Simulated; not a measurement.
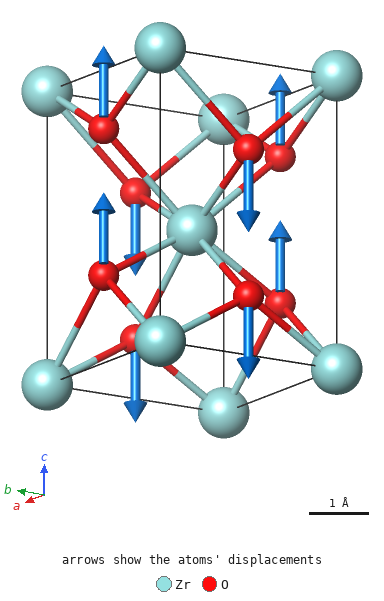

One vibrational mode of solid ZrO₂ at the zone centre. Displacements are drawn as blue arrows; their common scale and sign are arbitrary. The picture is a ball-and-stick view of the cell of the calculation, seen from a free direction.

Computed with DFT PBEsol, scalar-relativistic, plane waves, PAW.

Input
```yaml
crystal:
  lattice:
    - [3.5844802436, 0.0, 0.0]
    - [0.0, 3.5844802436, 0.0]
    - [0.0, 0.0, 5.1771128282]
  atoms:
    - { symbol: Zr, position: [0.0, 0.0, 0.0] }
    - { symbol: Zr, position: [0.5, 0.5, 0.5] }
    - { symbol: O, position: [0.0, 0.5, 0.2014832264] }
    - { symbol: O, position: [0.0, 0.5, 0.7014832264] }
    - { symbol: O, position: [0.5, 0.0, 0.2985167736] }
    - { symbol: O, position: [0.5, 0.0, 0.7985167736] }
basis:
  ecutwfc: 420
kpoints:
  mp_grid: { grid: [6, 6, 6] }
hamiltonian:
  xc: pbesol
scf:
  occupations: { method: gaussian, width: 0.05 }
output:
  eigenvalues: true
phonons:
  method: fd
  supercell: [1, 1, 1]
  amplitude: 0.02
  eigenvectors: true
  dielectric: false
```

Command:
```bash
dft run input.yaml --threads 2 --pin off --max-ram 5120MiB --backend cpu --events-out ev --progress --plain --runs-dir out
```

Frequencies are those without the non-analytic (LO–TO) term.

Give the symmetry, activity and frequency of this mode.

This is the A₁g mode at 281 cm⁻¹, optical level 3 of 10, counted from below, Raman-active by symmetry. The Zr atoms stay at rest; all motion is along c; atoms of one kind move against one another, with no net shift of their sublattice.

The PBEsol phonon run behind this needed 21 s (wall time) on 2 threads of Intel Xeon Platinum 8488C (Sapphire Rapids), with a peak memory of 0.54 GiB. The host was shared, so the time is rough. The program was a development build.
